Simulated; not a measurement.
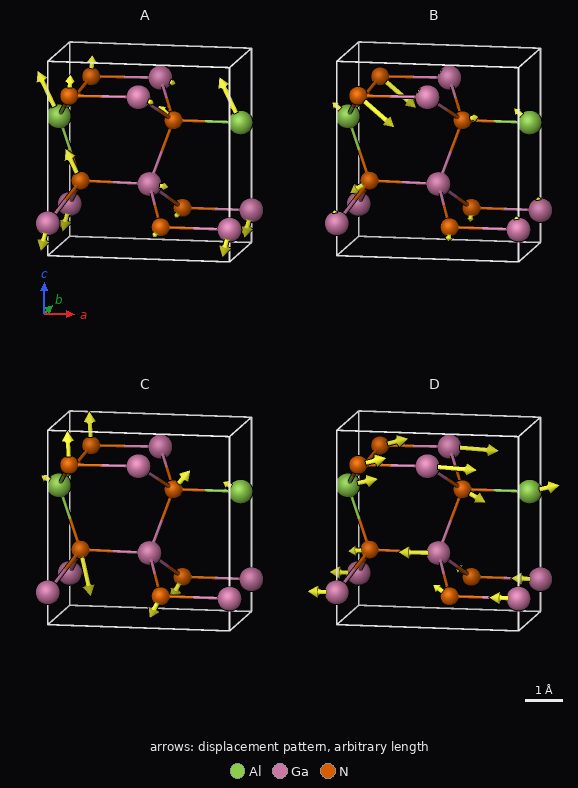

Four optical modes of crystalline AlGa₃N₄ at the zone centre, in no order. Displacements are drawn as yellow arrows; their common scale and sign are arbitrary. A ball-and-stick model of the cell of the calculation, seen slightly off an axis.

Level of theory: DFT PBEsol, scalar-relativistic, plane waves, PAW. Settings: plane-wave cutoff 420 eV; k-point mesh 6 × 8 × 6; occupations gaussian; smearing width 0.05 eV; no spin polarisation.

Frequencies are those without the non-analytic (LO–TO) term.

### Rank the modes by frequency, softest first.

D (192 cm⁻¹), A (393 cm⁻¹), B (574 cm⁻¹), C (697 cm⁻¹). D, A′: It mainly bends the Al–N, Ga–N bonds; the kinetic energy is shared as Ga 87 %, N 8 %, Al 5 %. A, A′: The kinetic energy is shared as Al 45 %, Ga 38 %, N 17 %. B, A′: The kinetic energy is shared as N 84 %, Al 11 %, Ga 5 %. C, A′: The Ga atoms hardly move; it stretches the shortest Al–N bonds (1.89 Å); the kinetic energy is shared as N 92 %, Al 7 %, Ga 1 %.

Time and hardware: the PBEsol phonon run behind this took 8 min of wall time on 2 threads of AMD EPYC 7R43 (Zen 3), with a peak memory of 0.81 GiB. The host was shared with other jobs. The program was a development build.
